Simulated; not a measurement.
The calculation's input:

```
crystal:
  lattice:
    - [0.0, 0.0, 4.3376638211]
    - [2.5076849351, 3.3394821895, 2.1688319106]
    - [-2.5076849351, 3.3394821895, 2.1688319106]
  atoms:
    - { symbol: B, position: [0.4924299302, 0.75, 0.25] }
    - { symbol: B, position: [0.5001068737, 0.25, 0.75] }
    - { symbol: B, position: [0.0001068737, 0.5, 0.5] }
    - { symbol: B, position: [0.0001068737, 1.0, 0.0] }
    - { symbol: "N", position: [0.1665931163, 0.75, 0.25] }
    - { symbol: "N", position: [0.1665931163, 0.25, 0.75] }
    - { symbol: "N", position: [0.6665931163, 0.5, 0.5] }
    - { symbol: "N", position: [0.6665931163, 0.0, 0.0] }
basis:
  ecutwfc: 420
kpoints:
  mp_grid: { grid: [6, 6, 6] }
hamiltonian:
  xc: pbe
  dispersion: d3bj
scf:
  occupations: { method: gaussian, width: 0.05 }
output:
  forces: true
  stress: true
  eigenvalues: true
  write_density: true
  write_potential: true
  elf: true
  volumetric_format: npy
```

Launched as:

```sh
dft run input.yaml --threads 1 --pin off --max-ram 2560MiB --backend cpu --events-out ev --progress --plain --runs-dir out
```

Below, planes, directions and counts refer to the conventional cell (a = 5.02 Å, b = 6.68 Å, c = 4.34 Å, α = 90.00°, β = 90.00°, γ = 90.00°).

Space group Imm2; a structure from a database of computed crystals, not necessarily the ambient phase; changed on purpose from its base cell (atom 1 (B) moved +0.033 A towards its neighbour atom 5 (N) at 1.447 A); not relaxed (largest force 1.7 eV/Å).

Level of theory: DFT PBE+D3(BJ), scalar-relativistic, plane waves, PAW.

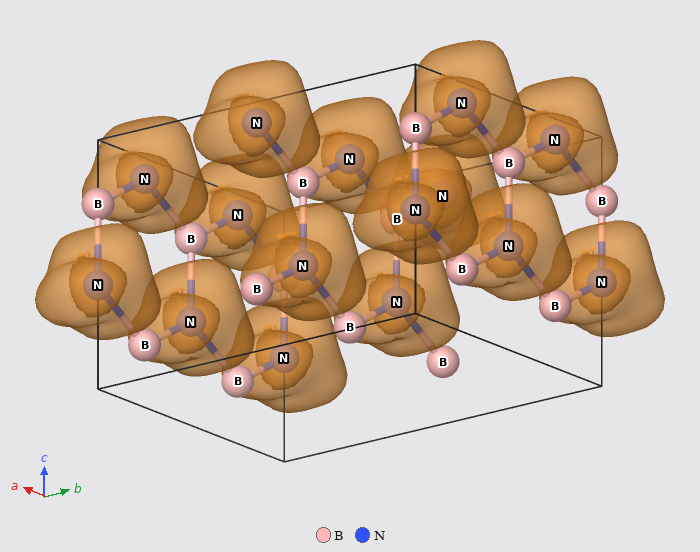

BN. Isosurface of the electron localisation function at 0.7 (orange), seen at an oblique angle. Core shells and regions of very low density are left out. Sticks mark near contacts.

> Identify the bonds, lone pairs and shells in this picture.

The ELF exceeds this value in eight regions on N in which the atom's valence shell and bonds are merged, counted in one cell of 16 atoms. Regions shared between cells count once. Along the contacts the grid gives the following. B–N (1.41 Å): the ELF peaks at about 0.95 between the atoms, as expected for a polar covalent bond. B–N (1.46 Å): the ELF peaks at about 0.95 between the atoms (a polar covalent bond).

> Does the calculation give a band gap?

It is gapped, with a Kohn–Sham gap of 3.5 eV at the computed k-points (the band edges may lie off the mesh, which would make the gap smaller).

Cost: the PBE+D3(BJ) single point behind this (8 atoms in its input) needed 8.8 s (wall time) on one thread of Intel Xeon Platinum 8259CL (Skylake/Cascade Lake), with a peak memory of 0.39 GiB. The host was shared, and the program was a development build.
